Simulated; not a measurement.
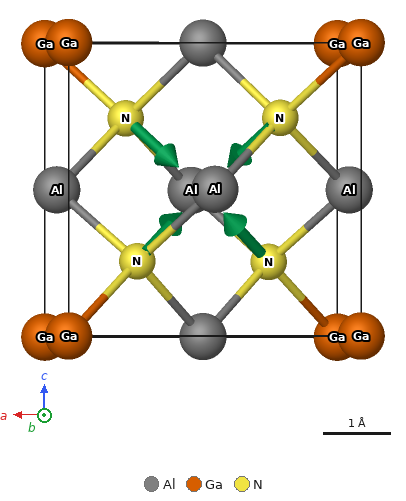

One vibrational mode of solid Al3GaN4 at the zone centre. Displacements are drawn as green arrows; their common scale and sign are arbitrary. Style: ball-and-stick. Shown: the cell of the calculation, from a free direction.

Theory: DFT r2SCAN, scalar-relativistic, plane waves, PAW. Settings: plane-wave cutoff 500 eV; k-point mesh 6 × 6 × 6; occupations gaussian; smearing width 0.05 eV; no spin polarisation.

Frequencies are those without the non-analytic (LO–TO) term.

What mode is this, and where does it lie in the spectrum?

This is the A₁ mode at 708 cm⁻¹, optical level 7 of 8, counted from below, Raman-active by symmetry. The Al and Ga atoms stay at rest; atoms of one kind move against one another, with no net shift of their sublattice; it stretches the Ga–N bonds (1.95 Å).

A run of the r2SCAN phonon calculation behind this took 2.3 min of wall time on 2 threads of Intel Xeon Platinum 8259CL (Skylake/Cascade Lake), with a peak memory of 1.1 GiB. The host was shared with other jobs. The program was a development build.
